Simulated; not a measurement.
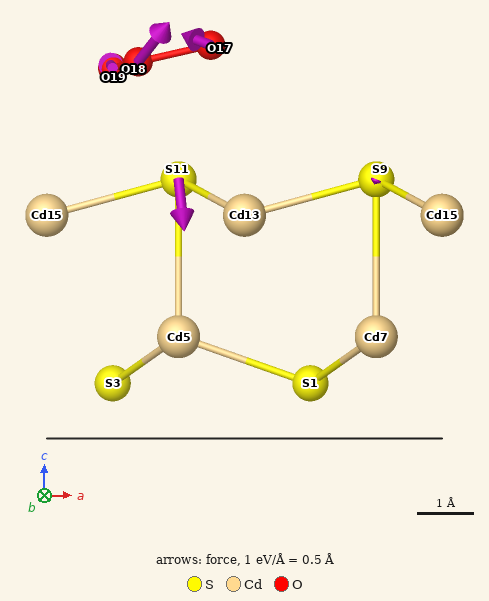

Starting geometry of a slab of composition Cd8S8O3 (cut from the F-43m phase) with the computed forces as purple arrows. The picture is a ball-and-stick view of the cell of the calculation, outlined in the plane, without the vacuum (origin shifted), seen along the b axis.

Case: 1 O3 a cell, tilted, over a hollow Cd-S site. The slab is the (1 1 1) face of CdS with O3 on it. 8 atoms are held fixed.

Computed with DFT PBE+D3(BJ), scalar-relativistic, plane waves, PAW.

The input:
```yaml
crystal:
  lattice:
    - [8.2750818194, 0.0, 0.0]
    - [-4.1375409097, 7.166431074, 0.0]
    - [0.0, 0.0, 22.6348600078]
  atoms:
    - { symbol: S, position: [0.5, 0.0, 0.3534371318] }
    - { symbol: S, position: [0.5, 0.5, 0.3534371318] }
    - { symbol: S, position: [0.0, 0.0, 0.3534371318] }
    - { symbol: S, position: [0.0, 0.5, 0.3534371318] }
    - { symbol: Cd, position: [0.1666666667, 0.8333333333, 0.3907500201] }
    - { symbol: Cd, position: [0.1666666667, 0.3333333333, 0.3907500201] }
    - { symbol: Cd, position: [0.6666666667, 0.8333333333, 0.3907500201] }
    - { symbol: Cd, position: [0.6666666667, 0.3333333333, 0.3907500201] }
    - { symbol: S, position: [0.6666666667, 0.8333333333, 0.5167113486] }
    - { symbol: S, position: [0.6666666667, 0.3333333333, 0.5167113486] }
    - { symbol: S, position: [0.1666666667, 0.8333333333, 0.5167113486] }
    - { symbol: S, position: [0.1666666667, 0.3333333333, 0.5167113486] }
    - { symbol: Cd, position: [0.3333333333, 0.6666666667, 0.4879886792] }
    - { symbol: Cd, position: [0.3333333333, 0.1666666667, 0.4879886792] }
    - { symbol: Cd, position: [0.8333333333, 0.6666666667, 0.4879886792] }
    - { symbol: Cd, position: [0.8333333333, 0.1666666667, 0.4879886792] }
    - { symbol: O, position: [1.2480462225, 0.965408398, 0.6241562366] }
    - { symbol: O, position: [1.0645478578, 0.8946313693, 0.6108890903] }
    - { symbol: O, position: [1.0, 1.0, 0.6059542244] }
basis:
  ecutwfc: 420
kpoints:
  mp_grid: { grid: [2, 2, 1] }
hamiltonian:
  xc: pbe
  dispersion: d3bj
scf:
  occupations: { method: gaussian, width: 0.05 }
output:
  forces: true
  eigenvalues: true
  write_density: true
  write_potential: true
  elf: true
  volumetric_format: npy
relax:
  adjacent_minimum: "off"
  f_tol: 0.04
  max_steps: 100
  constraints: [{ sites: [0, 1, 2, 3, 4, 5, 6, 7] }]
efield:
  axis: 3
  dipole_correction: true
  ramp_width: 0.04
```

Run as
```bash
dft run input.yaml --threads 4 --pin off --max-ram 12288MiB --backend cpu --events-out ev --progress --plain --runs-dir out
```

Question: What follows when this structure is relaxed?

Answer: It isn't relaxed: the largest force vector, on O18, is 2.60 eV/Å. The final displacements have little in common with the starting forces (cosine between the two patterns 0.19). The largest move is that of Cd14, 1.50 Å along the normal (+c). Largest moves by element: Cd 1.50 Å, O 1.10 Å, S 0.29 Å. The lattice vectors keep their values. Near-neighbour distances that change, for instance: Cd15–O19 3.583 → 2.371 Å, Cd14–O17 3.405 → 2.252 Å, Cd14–O19 3.583 → 2.816 Å, Cd5–S11 2.851 → 2.579 Å. New near contacts form: Cd14–O17 (3.41 → 2.25 Å), Cd15–O19 (3.58 → 2.37 Å). Bond angles that change, for instance: Cd5–S11–Cd14 74.8° → 116.3°, Cd6–S12–Cd14 74.8° → 114.7°, Cd8–S10–Cd14 74.8° → 110.6°. Over 20 accepted moves (21 points after the start) the energy falls by 1.764 eV per cell of the calculation. The largest force component left free by the constraints goes from 1.9 to 0.039 eV/Å. The line search rejected the trial step at point 18 of the run, counted from 0. The run took 3.9 min on 4 threads of Intel(R) Xeon(R) 6975P-C (Granite Rapids), with other jobs on the host, peak memory 3.4 GiB.

Limits of the set-up: the k-point mesh may be coarse for a cell with partly filled bands; the periodic images lie only 8.3 Å apart, so the values are limited by the cell's size.
